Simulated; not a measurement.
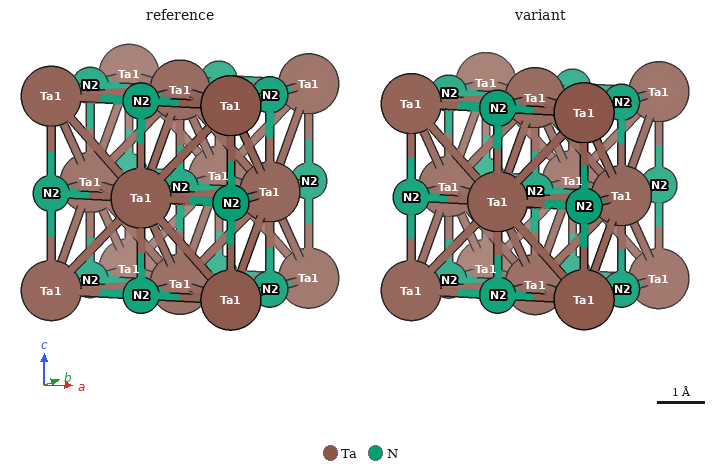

Left: a symmetric starting cell of TaN (made from another compound by putting Ta in place of W). Right: the same structure after one change, at the same scale. Style: ball-and-stick. Shown: the conventional cell (4 times the calculation's cell), slightly off an axis. Lengths and directions refer to the drawn axes.

Method: DFT PBE, scalar-relativistic, plane waves, PAW. (plane-wave cutoff 420 eV; k-point mesh 18 × 18 × 18; occupations gaussian; smearing width 0.1 eV; no spin polarisation)

Q: What was changed?

A: All lengths are scaled by −3.8 % (volume −11.0 %), the atoms keeping their fractional coordinates. No relaxation follows. The starting cell wasn't computed here and needn't be at equilibrium, so the pressure needn't be due to the change alone.

Q: And its effect?

A: The pressure is 148.8 GPa (not all of it need come from the change, since the unchanged cell can be under pressure at this level too). All forces vanish by symmetry. Near-neighbour distances before and after: Ta–Ta 2.981 → 2.867 Å, N–Ta 2.108 → 2.027 Å. The space group stays Fm-3m (No. 225).

Timing: the PBE single point behind this (2 atoms in its input) needed 8 s (wall time) on one thread (processor not recorded). The command was `dft run input.yaml --threads 1 --pin off --max-ram 1331MiB --backend cpu --events-out ev --progress --plain --runs-dir out`. The program was a development build.
